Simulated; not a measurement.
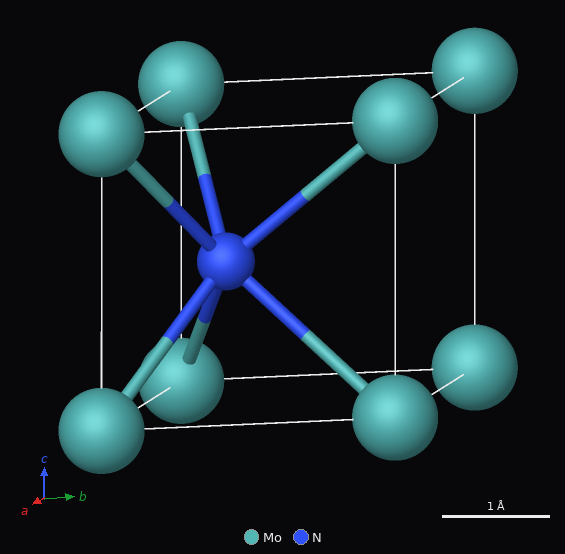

An orthographic ball-and-stick view of the structure, slightly off an axis. The wireframe shows the conventional unit cell. Cell: a = 2.86 Å, b = 2.86 Å, c = 2.84 Å, α = 90.00°, β = 90.00°, γ = 120.00°.

The initial geometry was a structure listed in the Materials Project. Earlier steps of the study may have refined or changed the cell and positions. A calculation with the program used it as input.

> Explain the picture.

The solid is MoN. The atoms follow space group P-6m2 (No. 187); the Bravais lattice is primitive hexagonal. The prototype is tungsten carbide (WC) type. The cell has 2 atoms, namely 1 Mo, 1 N. Mo bonds to six N in a trigonal prismatic arrangement at about 2.2 Å. Each N atom is coordinated by six Mo in a trigonal prismatic arrangement at about 2.2 Å. Not all metal-metal contacts are counted. The bonds build a three-dimensional framework.

Method used: unnamed code, DFT r2SCAN, scalar-relativistic, plane waves, PAW. It ran with plane waves up to 500 eV, an 18×18×14 mesh of k-points, Gaussian smearing of 0.1 eV, no spin polarisation.

> Does it come out as a metal, or with a gap?

A metal: bands cross the Fermi level.

> State the Bader charges by element.

Mo +1.40 e; N -1.40 e.

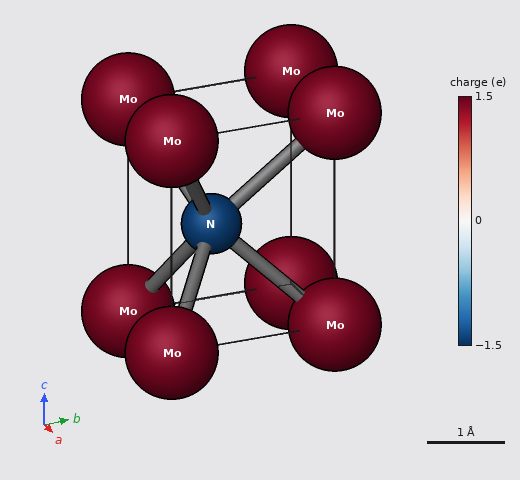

The atoms coloured by those charges. The run's cell of 2 atoms is drawn.

> Is the structure relaxed at this level of theory?

Yes. All forces vanish to within 0.01 eV/Å. The pressure is 0.0 GPa, close to zero.

Timing: the r2SCAN single point behind this (2 atoms in its input) took 52 s of wall time on one thread of Intel Xeon Platinum 8488C (Sapphire Rapids). Launch command: `dft run input.yaml --threads 1 --pin off --max-ram 2560MiB --backend cpu --events-out ev --progress --plain --runs-dir out`. The host was shared with other jobs. The program was a development build.
